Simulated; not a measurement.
## What a change does: single-point calculation on MnPd

System: MnPd (Pm-3m, 2 atoms in the cell).
Method of the first run: DFT PBE, scalar-relativistic, plane waves, PAW, spin-polarised.

The structure derives from a Materials Project entry. Text and figures count atoms from 1; the logs count them from 0 in places.

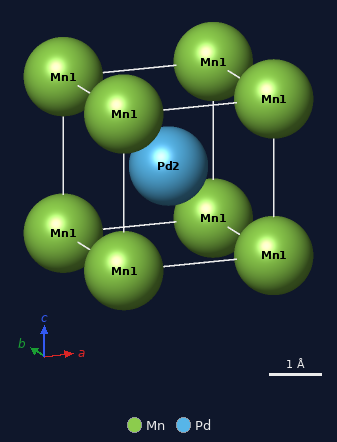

Fig. 1: The structure as given in the input (spheres-only view of the cell of the calculation, seen slightly off an axis; atoms are numbered from 1 in the order of the input).

## Input file, the first run
```yaml
crystal:
  lattice:
    - [3.1235794764, 0.0, 0.0]
    - [0.0, 3.1235794764, 0.0]
    - [0.0, 0.0, 3.1235794764]
  atoms:
    - { symbol: Mn, position: [0.0, 0.0, 0.0], spin: 4.37 }
    - { symbol: Pd, position: [0.5, 0.5, 0.5], spin: 0.41 }
basis:
  ecutwfc: 420
kpoints:
  mp_grid: { grid: [14, 14, 14] }
hamiltonian:
  xc: pbe
scf:
  occupations: { method: gaussian, width: 0.1 }
output:
  forces: true
  stress: true
  eigenvalues: true
  populations: true
magnetization:
  spin_polarized: true
```

Hardware: 1 thread of an x86-64 CPU, shared host.

## Output, shortened to warnings, some set-up lines, iterations and results (the first run)
```
Basis set: ecut = 420 eV, 619 PW (Γ), exchange–correlation on 48×48×48 points (8 copies of the dense FFT grid, shifted against one another)
Symmetry: 48 space group operations
k-points: 120 of 2744
Initial density: superposition of atomic densities (chi_scale 0.1, normalization cell)
[...]
SCF iter   1: F=—  HF=-10873.850517 eV  |F-HF|=—  |Δ(HF+E_count)|=         —  Δρ=1.29e-1 (↑9.01e-2 ↓1.29e-1)  dr2=2.06e1  dr2_m=1.60e-1  M=4.502 μB ∫|m|=4.525 μB  β_m=0.30  …
SCF iter   2: F=—  HF=-10872.291836 eV  |F-HF|=—  |Δ(HF+E_count)|=    1.56e0  Δρ=4.02e-2 (↑3.23e-2 ↓4.02e-2)  dr2=2.32e0  dr2_m=1.64e-2  M=4.518 μB ∫|m|=4.558 μB  β_m=0.36  …
SCF iter   3: F=—  HF=-10872.014752 eV  |F-HF|=—  |Δ(HF+E_count)|=   2.77e-1  Δρ=1.45e-2 (↑1.45e-2 ↓1.40e-2)  dr2=9.56e-2  dr2_m=1.38e-2  M=4.516 μB ∫|m|=4.565 μB  β_m=0.45  …
SCF iter   4: F=—  HF=-10872.011732 eV  |F-HF|=—  |Δ(HF+E_count)|=         —  Δρ=7.18e-3 (↑5.45e-3 ↓7.18e-3)  dr2=1.86e-2  dr2_m=2.19e-3  M=4.506 μB ∫|m|=4.560 μB  β_m=0.45  …
SCF iter   5: F=—  HF=-10872.011989 eV  |F-HF|=—  |Δ(HF+E_count)|=   2.57e-4  Δρ=4.47e-3 (↑4.47e-3 ↓4.04e-3)  dr2=4.35e-3  dr2_m=2.75e-3  M=4.505 μB ∫|m|=4.564 μB  β_m=0.53  …
SCF iter   6: F=—  HF=-10872.017192 eV  |F-HF|=—  |Δ(HF+E_count)|=   5.20e-3  Δρ=2.98e-3 (↑1.01e-3 ↓2.98e-3)  dr2=2.56e-3  dr2_m=6.25e-4  M=4.500 μB ∫|m|=4.561 μB  β_m=0.63  …
SCF iter   7: F=—  HF=-10872.022079 eV  |F-HF|=—  |Δ(HF+E_count)|=   4.89e-3  Δρ=2.23e-3 (↑2.23e-3 ↓8.44e-4)  dr2=2.48e-3  dr2_m=2.08e-4  M=4.500 μB ∫|m|=4.564 μB  β_m=0.53  …
SCF iter   8: F=—  HF=-10872.021458 eV  |F-HF|=—  |Δ(HF+E_count)|=   6.20e-4  Δρ=8.25e-4 (↑5.19e-4 ↓8.25e-4)  dr2=2.70e-4  dr2_m=8.57e-5  M=4.498 μB ∫|m|=4.562 μB  β_m=0.56  …
SCF iter   9: F=—  HF=-10872.021618 eV  |F-HF|=—  |Δ(HF+E_count)|=   1.60e-4  Δρ=1.81e-4 (↑1.81e-4 ↓1.72e-4)  dr2=9.74e-6  dr2_m=6.32e-6  M=4.498 μB ∫|m|=4.562 μB  β_m=0.73  …
SCF iter  10: F=—  HF=-10872.021623 eV  |F-HF|=—  |Δ(HF+E_count)|=   5.35e-6  Δρ=3.13e-5 (↑1.90e-5 ↓3.13e-5)  dr2=2.26e-7  dr2_m=1.44e-7  M=4.498 μB ∫|m|=4.562 μB  β_m=0.86  …
SCF iter  11: F=—  HF=-10872.021623 eV  |F-HF|=—  |Δ(HF+E_count)|=   1.78e-7  Δρ=3.10e-6 (↑1.93e-6 ↓3.10e-6)  dr2=2.27e-9  dr2_m=1.40e-9  M=4.498 μB ∫|m|=4.562 μB  β_m=0.93  …
SCF iter  12: F=-10872.021623 eV  HF=-10872.021623 eV  |F-HF|=3.97e-10  |Δ(HF+E_count)|=   2.15e-9  Δρ=7.11e-7 (↑4.62e-7 ↓7.11e-7)  dr2=4.46e-10  dr2_m=2.00e-11  M=4.498 μB …
SCF 1 converged in 12 iterations: F = -10872.021623 eV  dr2 = 4.46e-10
SCF converged after 12 iterations
Magnetization: 4.4980 μB (18.7490 up, 14.2510 down)
Absolute magnetization: 4.5624 μB (∫|ρ↑−ρ↓|, with the PAW one-centre terms)
Spin contamination: 0.0775 ħ² per cell (⟨S²⟩ above its minimum at these occupations)
Per-site moments (μB) at R_I (Å): [(3.9751305346066617, 1.1158534106371145), (0.37510715741691864, 1.1158534106371145)]
Free energy (F): -10872.021623 eV
Harris-Foulkes:  -10872.021623 eV  (|F-HF|=3.97e-10)
Internal energy: -10872.017001 eV  (E = F + TS)
E sigma→0 (E₀):  -10872.019312 eV
Entropy (-TS):   -0.004623 eV (-2.311 meV/atom)
Fermi energy:    17.046010 eV
--- Per-component energies (eV) ---
  E_band       = -407.926984
  E_kinetic    = 813.583579
  E_local      = -3756.629947  (includes V_loc(G=0)·N_el)
  E_nonlocal   = 465.349775
  E_hartree    = 1529.576239
  E_xc         = -280.797144
  E_vxc        = -354.986849  (∫ρ·V_xc dr)
  E_paw        = -5054.503931  (= ΣΔE_a)
  E_vpaw       = -634.396046  (= ΣTr[D̂ρ^β])
  E_aug_tail   = 0.000224  (compensation charges beyond the density's cutoff)
  E_ewald      = -4588.595795
  E_smearing   = -0.004623  (= −TS)
  E_closure    = 0.000000  (closes the sum)
  Σ components = -10872.021623   (vs F -10872.021623, Δ=0.00e0)
--- Forces (eV/Å), atoms counted from 1 ---
  atom   1  Mn    -0.00000000     0.00000000     0.00000000
  atom   2  Pd     0.00000000     0.00000000     0.00000000
  max |Σ_I F_I| component: 6.71e-30 eV/Å
--- Stress (GPa, compression-positive) ---
       -0.021069       0.000000       0.000000
       -0.000000      -0.021069       0.000000
        0.000000       0.000000      -0.021069
  P = ⅓ Tr σ = -0.0211 GPa (-0.211 kbar)
--- Löwdin populations: 2 sites ---
  site symbol       q [e]    m [muB]
     0     Mn     14.9218     4.2025
     1     Pd     17.4267     0.3466
  spilling = 0.019742 (of n_electrons = 33.000000)
```

For the second run the input was changed thus:
```diff
-    - [0.0, 0.0, 3.1235794764]
+    - [0.0312357948, 0.0, 3.1235794764]
```

What does this change do to the results?

With the same functional and potentials, the second run lies 0.39 meV per atom higher. The number of SCF iterations is the same. The irreducible k-points go from 120 to 800.

## Output, shortened to warnings, some set-up lines, iterations and results (the second run)
```
Basis set: ecut = 420 eV, 619 PW (Γ), exchange–correlation on 48×48×48 points (8 copies of the dense FFT grid, shifted against one another)
Symmetry: 4 space group operations
k-points: 800 of 2744
Initial density: superposition of atomic densities (chi_scale 0.1, normalization cell)
[...]
SCF iter   1: F=—  HF=-10873.848114 eV  |F-HF|=—  |Δ(HF+E_count)|=         —  Δρ=1.29e-1 (↑9.01e-2 ↓1.29e-1)  dr2=2.06e1  dr2_m=1.59e-1  M=4.503 μB ∫|m|=4.525 μB  β_m=0.30  …
SCF iter   2: F=—  HF=-10872.290613 eV  |F-HF|=—  |Δ(HF+E_count)|=    1.56e0  Δρ=4.02e-2 (↑3.24e-2 ↓4.02e-2)  dr2=2.32e0  dr2_m=1.64e-2  M=4.518 μB ∫|m|=4.558 μB  β_m=0.36  …
SCF iter   3: F=—  HF=-10872.013700 eV  |F-HF|=—  |Δ(HF+E_count)|=   2.77e-1  Δρ=1.45e-2 (↑1.45e-2 ↓1.40e-2)  dr2=9.51e-2  dr2_m=1.37e-2  M=4.516 μB ∫|m|=4.564 μB  β_m=0.45  …
SCF iter   4: F=—  HF=-10872.010947 eV  |F-HF|=—  |Δ(HF+E_count)|=         —  Δρ=7.14e-3 (↑5.43e-3 ↓7.14e-3)  dr2=1.84e-2  dr2_m=2.16e-3  M=4.505 μB ∫|m|=4.560 μB  β_m=0.45  …
SCF iter   5: F=—  HF=-10872.011257 eV  |F-HF|=—  |Δ(HF+E_count)|=   3.10e-4  Δρ=4.45e-3 (↑4.45e-3 ↓4.02e-3)  dr2=4.32e-3  dr2_m=2.72e-3  M=4.504 μB ∫|m|=4.563 μB  β_m=0.53  …
SCF iter   6: F=—  HF=-10872.016676 eV  |F-HF|=—  |Δ(HF+E_count)|=   5.42e-3  Δρ=2.95e-3 (↑1.06e-3 ↓2.95e-3)  dr2=2.84e-3  dr2_m=5.65e-4  M=4.499 μB ∫|m|=4.560 μB  β_m=0.60  …
SCF iter   7: F=—  HF=-10872.021198 eV  |F-HF|=—  |Δ(HF+E_count)|=   4.52e-3  Δρ=2.16e-3 (↑2.16e-3 ↓7.43e-4)  dr2=2.09e-3  dr2_m=2.14e-4  M=4.499 μB ∫|m|=4.563 μB  β_m=0.51  …
SCF iter   8: F=—  HF=-10872.020681 eV  |F-HF|=—  |Δ(HF+E_count)|=   5.17e-4  Δρ=7.82e-4 (↑5.64e-4 ↓7.82e-4)  dr2=2.30e-4  dr2_m=8.77e-5  M=4.497 μB ∫|m|=4.562 μB  β_m=0.55  …
SCF iter   9: F=—  HF=-10872.020840 eV  |F-HF|=—  |Δ(HF+E_count)|=   1.59e-4  Δρ=1.90e-4 (↑1.90e-4 ↓1.84e-4)  dr2=9.76e-6  dr2_m=7.40e-6  M=4.497 μB ∫|m|=4.562 μB  β_m=0.72  …
SCF iter  10: F=—  HF=-10872.020847 eV  |F-HF|=—  |Δ(HF+E_count)|=   6.89e-6  Δρ=2.53e-5 (↑2.53e-5 ↓2.46e-5)  dr2=1.28e-7  dr2_m=1.39e-7  M=4.497 μB ∫|m|=4.562 μB  β_m=0.86  …
SCF iter  11: F=—  HF=-10872.020847 eV  |F-HF|=—  |Δ(HF+E_count)|=   1.02e-7  Δρ=2.39e-6 (↑1.89e-6 ↓2.39e-6)  dr2=3.74e-10  dr2_m=1.17e-9  M=4.497 μB ∫|m|=4.562 μB  β_m=0.93  …
SCF iter  12: F=-10872.020847 eV  HF=-10872.020847 eV  |F-HF|=4.64e-10  |Δ(HF+E_count)|=   1.78e-9  Δρ=8.17e-7 (↑5.40e-7 ↓8.17e-7)  dr2=5.43e-10  dr2_m=3.43e-11  M=4.497 μB …
SCF 1 converged in 12 iterations: F = -10872.020847 eV  dr2 = 5.43e-10
SCF converged after 12 iterations
Magnetization: 4.4970 μB (18.7485 up, 14.2515 down)
Absolute magnetization: 4.5617 μB (∫|ρ↑−ρ↓|, with the PAW one-centre terms)
Spin contamination: 0.0776 ħ² per cell (⟨S²⟩ above its minimum at these occupations)
Per-site moments (μB) at R_I (Å): [(3.9710772705209485, 1.1121463390318473), (0.37487868002883773, 1.1121463390318473)]
Free energy (F): -10872.020847 eV
Harris-Foulkes:  -10872.020847 eV  (|F-HF|=4.64e-10)
Internal energy: -10872.016193 eV  (E = F + TS)
E sigma→0 (E₀):  -10872.018520 eV
Entropy (-TS):   -0.004654 eV (-2.327 meV/atom)
Fermi energy:    17.046635 eV
--- Per-component energies (eV) ---
  E_band       = -407.923362
  E_kinetic    = 813.589759
  E_local      = -3756.730599  (includes V_loc(G=0)·N_el)
  E_nonlocal   = 465.351337
  E_hartree    = 1529.626632
  E_xc         = -280.797870
  E_vxc        = -354.987794  (∫ρ·V_xc dr)
  E_paw        = -5054.505743  (= ΣΔE_a)
  E_vpaw       = -634.399415  (= ΣTr[D̂ρ^β])
  E_aug_tail   = 0.000224  (compensation charges beyond the density's cutoff)
  E_ewald      = -4588.549933
  E_smearing   = -0.004654  (= −TS)
  E_closure    = -0.000000  (closes the sum)
  Σ components = -10872.020847   (vs F -10872.020847, Δ=0.00e0)
--- Forces (eV/Å), atoms counted from 1 ---
  atom   1  Mn     0.00000000     0.00000000     0.00000000
  atom   2  Pd     0.00000000     0.00000000     0.00000000
  max |Σ_I F_I| component: 7.89e-31 eV/Å
--- Stress (GPa, compression-positive) ---
       -0.024997      -0.000000      -0.811593
       -0.000000       0.002465       0.000000
       -0.811593       0.000000      -0.010051
  P = ⅓ Tr σ = -0.0109 GPa (-0.109 kbar)
--- Löwdin populations: 2 sites ---
  site symbol       q [e]    m [muB]
     0     Mn     14.9220     4.2021
     1     Pd     17.4267     0.3465
  spilling = 0.019737 (of n_electrons = 33.000000)
```

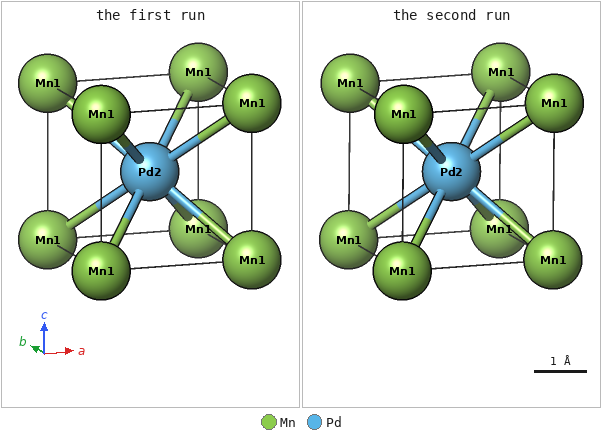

Fig. 2: The two input geometries at one scale (ball-and-stick view of the cell of the calculation, seen slightly off an axis). No atom moves by more than 0.005 Å relative to the cell. The drawn cell changes at constant volume: a = b = c stay at 3.124 Å, β 90.0° → 89.4°. Among the contacts that change: Mn1–Pd2 2.705 → 2.714 Å.

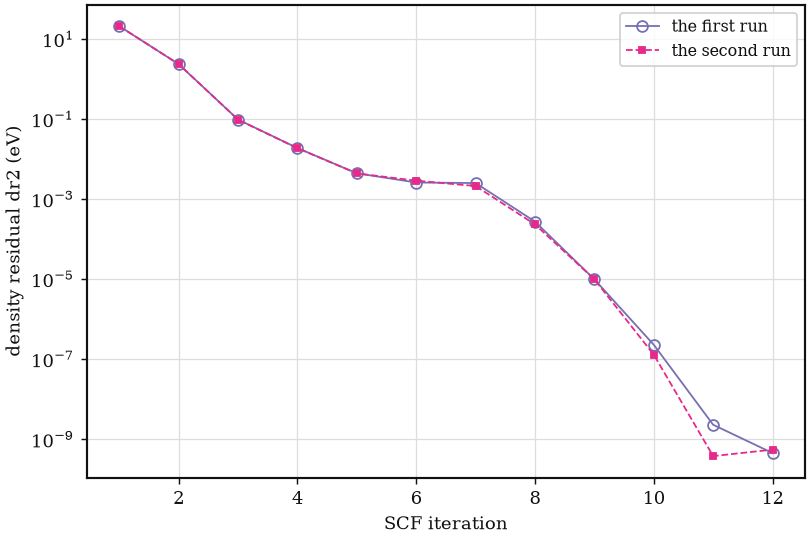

Fig. 3: Convergence of the two runs: density residual dr2 against the SCF iteration. The first run takes 12 iterations in all, and the second run takes 12.

## The two runs side by side

| quantity | the first run | the second run |
| --- | --- | --- |
| outcome | converged | converged |
| free energy per atom (eV) | −5436.0108 | −5436.0104 |
| energy per atom, smearing taken to zero (eV) | −5436.0097 | −5436.0093 |
| gap on the mesh (eV) | 0.00 | 0.00 |
| net moment of the cell (μB) | 4.50 | 4.50 |
| absolute moment of the cell (μB) | 4.56 | 4.56 |
| pressure (GPa) | −0.02 | −0.01 |
| largest force (eV/Å) | 0.000 | 0.000 |
| SCF iterations | 12 | 12 |
| irreducible k-points | 120 | 800 |
| plane waves at Γ | 619 | 619 |
| wall time (shared host) | 11 s | 67 s |
